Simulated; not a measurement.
ZnSe: several calculations on one system

## 1. Relaxation

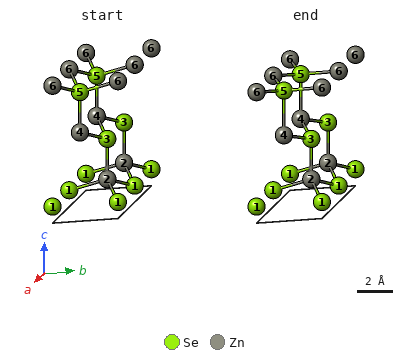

The structure of a slab of composition ZnSe (cut from the F-43m phase) before (left) and after (right) a constrained relaxation, at one scale.

A ball-and-stick model of the 2 × 1 repeat of the cell, outlined in the plane, without the vacuum, seen slightly off an axis.

Case: clean slab, lower half held. The slab is the (1 1 1) face of ZnSe. 3 atoms are held fixed.

These are results of an electronic-structure code, DFT PBEsol, scalar-relativistic, plane waves, PAW, not measurements.

Input file:
```yaml
crystal:
  lattice:
    - [3.9832742419, 0.0, 0.0]
    - [-1.991637121, 3.4496166838, 0.0]
    - [0.0, 0.0, 24.3177420488]
  atoms:
    - { symbol: Se, position: [0.0, 0.0, 0.3495390313] }
    - { symbol: Zn, position: [0.3333333333, 0.6666666667, 0.3829748022] }
    - { symbol: Se, position: [0.3333333333, 0.6666666667, 0.4832821146] }
    - { symbol: Zn, position: [0.6666666667, 0.3333333333, 0.5167178854] }
    - { symbol: Se, position: [0.6666666667, 0.3333333333, 0.6170251978] }
    - { symbol: Zn, position: [0.0, 0.0, 0.6504609687] }
basis:
  ecutwfc: 420
kpoints:
  mp_grid: { grid: [9, 9, 1] }
hamiltonian:
  xc: pbesol
scf:
  occupations: { method: gaussian, width: 0.05 }
output:
  forces: true
  eigenvalues: true
  write_density: true
  write_potential: true
  elf: true
  volumetric_format: npy
relax:
  adjacent_minimum: "off"
  f_tol: 0.03
  max_steps: 70
  constraints: [{ sites: [0, 1, 2] }]
efield:
  axis: 3
  dipole_correction: true
  ramp_width: 0.04
```

Command:
```bash
dft run input.yaml --threads 2 --pin off --max-ram 5120MiB --backend cpu --events-out ev --progress --plain --runs-dir out
```

Question: Summarise the run.

Answer: The largest move is that of Zn6, 0.39 Å along the normal (−c). By element the largest moves are Zn 0.39 Å, Se 0.10 Å. The cell stays as it was. Near-neighbour distances that change, for instance: Zn4–Se5 2.439 → 2.706 Å, Se5–Zn6 2.439 → 2.323 Å, Se3–Zn4 2.439 → 2.388 Å. Among the angles between lasting bonds that change: Zn4–Se5–Zn6 109.5° → 98.1°, Se5–Zn6–Se5 109.5° → 118.1°, Zn6–Se5–Zn6 109.5° → 118.1°. After 4 geometry steps the energy has fallen by 0.215 eV per cell of the calculation. Largest force component left free by the constraints: 1.1 eV/Å at the start, 0.023 eV/Å at the end.

## 2. Relaxation

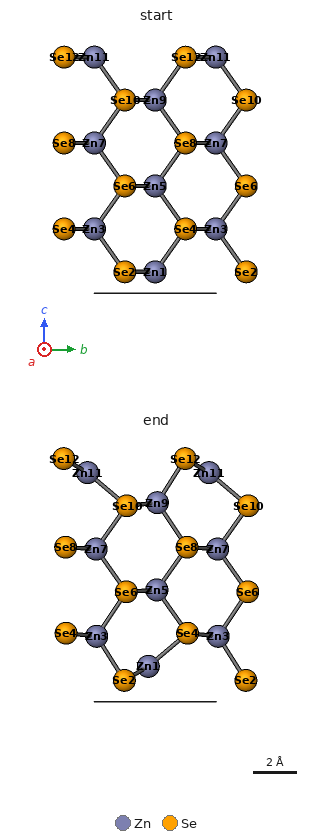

The structure of a slab of composition ZnSe (cut from the F-43m phase) before (top) and after (bottom) a relaxation, at one scale.

A ball-and-stick model of the 2 × 1 repeat of the cell, outlined in the plane, without the vacuum, seen along the a axis.

Case: (1 1 0) slab, atoms relaxed. The slab is the (1 1 0) face of ZnSe.

The calculation used DFT r2SCAN, scalar-relativistic, plane waves, PAW. (plane-wave cutoff 500 eV; k-point mesh 7 × 5 × 1; occupations gaussian; smearing width 0.05 eV; no spin polarisation; dipole correction; atoms relaxed in a fixed cell; force threshold 0.02 eV/Å; at most 60 steps)

Describe what moved and what it gained.

Answer. After 4 accepted moves (5 points after the start) the energy has fallen by 1.049 eV per cell of the calculation. The largest force component goes from 1.1 to 0.011 eV/Å. 1 step only repeated the SCF at the same geometry. The largest moves relative to the layer's centre, 0.59 Å, are those of Zn1 and Zn11. Zn1 goes at 33° to the normal (+c side). By element the largest moves are Zn 0.59 Å, Se 0.17 Å. The cell doesn't change. Among the contacts that change: Zn11–Se12 2.453 → 2.383 Å, Se10–Zn11 2.453 → 2.396 Å, Se8–Zn9 2.453 → 2.494 Å, Se2–Zn3 2.453 → 2.432 Å. Among the angles between lasting bonds that change: Zn1–Se2–Zn3 109.5° → 90.9°, Zn1–Se4–Zn5 109.5° → 94.9°, Se2–Zn1–Se4 109.5° → 122.3°.

## 3. A change

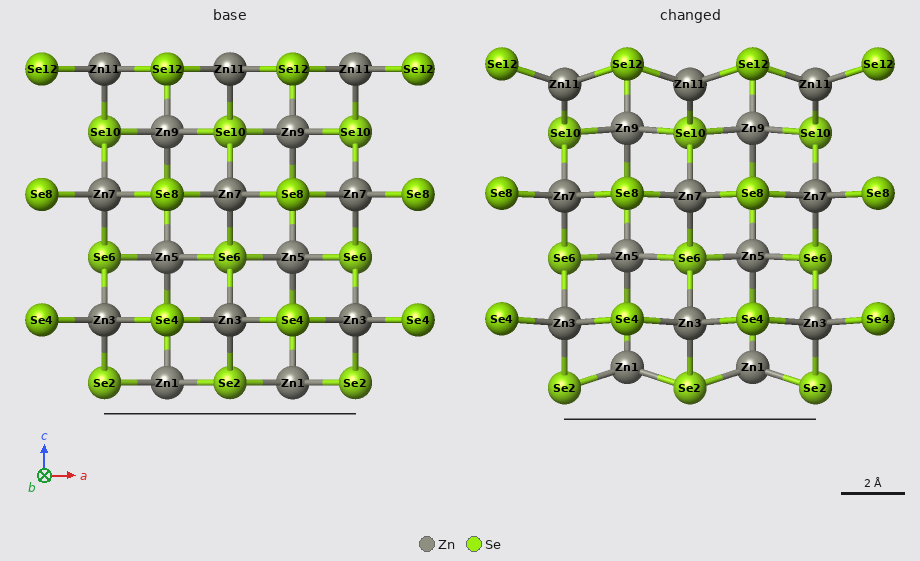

Left: a (1 1 0) slab of ZnSe as cut from the relaxed bulk. Right: the same structure after one change, at the same scale. A ball-and-stick model of the 2 × 1 repeat of the cell, outlined in the plane, without the vacuum, seen along the b axis.

The calculation used DFT r2SCAN, scalar-relativistic, plane waves, PAW. Settings: plane-wave cutoff 500 eV; occupations gaussian; no spin polarisation. The k-mesh is chosen for each cell (8×8×8, 7×5×1). Smearing widths differ between the runs.

The atoms of the slab are relaxed at the bulk's in-plane cell.

How do the computed properties respond?

Answer. The surface energy (mean of the two faces) falls from 0.79 to 0.42 J/m². The top spacing, between the ZnSe and ZnSe planes, goes from 2.00 to 1.80 Å (−10.0 %), the bottom one (ZnSe to ZnSe) from 2.00 to 1.80 Å (−10.0 %). The top plane rumples by 0.66 Å. The cell doesn't change. The largest moves relative to the layer's centre, 0.59 Å, are those of Zn1 and Zn11. Zn1 goes at 33° to the normal (+c side). By element the largest moves are Zn 0.59 Å, Se 0.17 Å. Among the bonded contacts that change: Se–Zn 2.453 → 2.383 to 2.494 Å.

Wall-clock times, where recorded: PBEsol relaxation (6 atoms), 83 s on 2 threads of Arm Neoverse V1; r2SCAN single point (12 atoms), 1.8 min on 2 threads of AMD EPYC 7R43 (Zen 3); r2SCAN relaxation (12 atoms), 10 min on 2 threads of AMD EPYC 7R43 (Zen 3). The times give a sense of scale, and aren't a controlled comparison. The hosts were shared, and the program was a development build.
